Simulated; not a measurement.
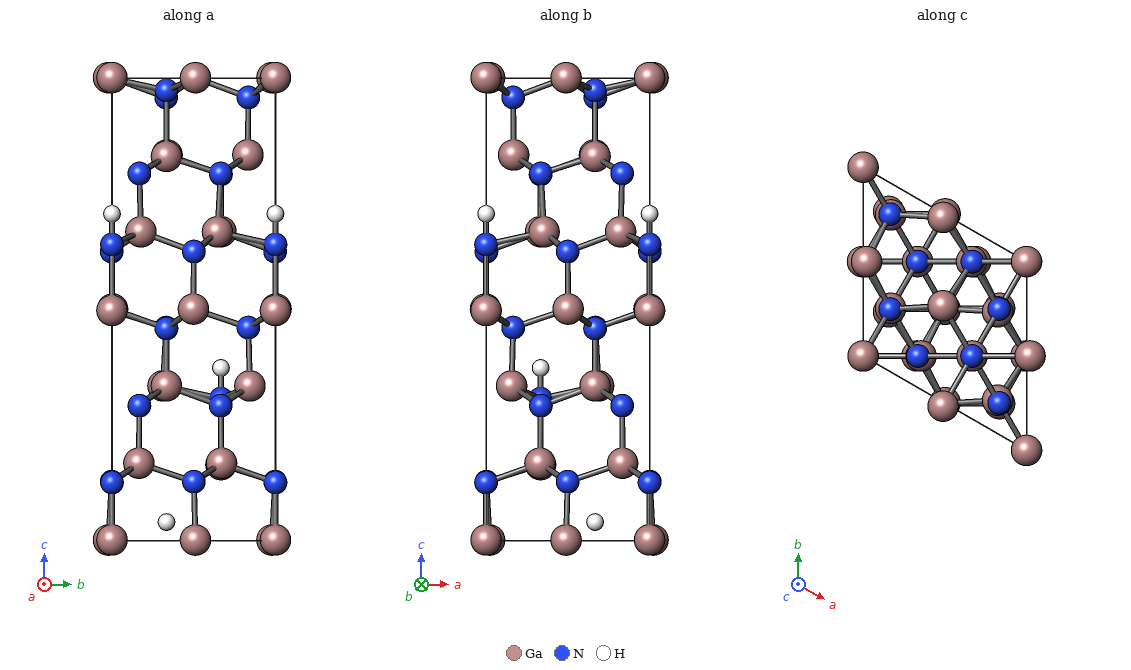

This ball-and-stick model is shown along the a axis, along the b axis and along the c axis. The conventional unit cell is drawn as a box.

Treated as bonds: Ga–N up to 2.45 Å, H–N up to 1.32 Å (cut-off distances).

The composition is Ga8HN8.

Q: What lies around Ga?

A: Four N in a distorted tetrahedral arrangement.

Q: What are the neighbours of H?

A: Each H has one N.

Q: Is the bonded network molecular, chain-like, layered or three-dimensional?

A: The bonds build a three-dimensional framework.

Origin of the cell: a structure listed in the Materials Project, repeated into a supercell with a point defect put in. Later steps of the study changed the cell or its atoms. A calculation with the program used it as input.

A run of the PBE path search behind this (17 atoms in its input) took 1.8 min (wall time) on 4 threads of Intel Xeon 6975P-C (Granite Rapids), with a peak memory of 1.4 GiB. The host was shared with other jobs. The program was a development build.
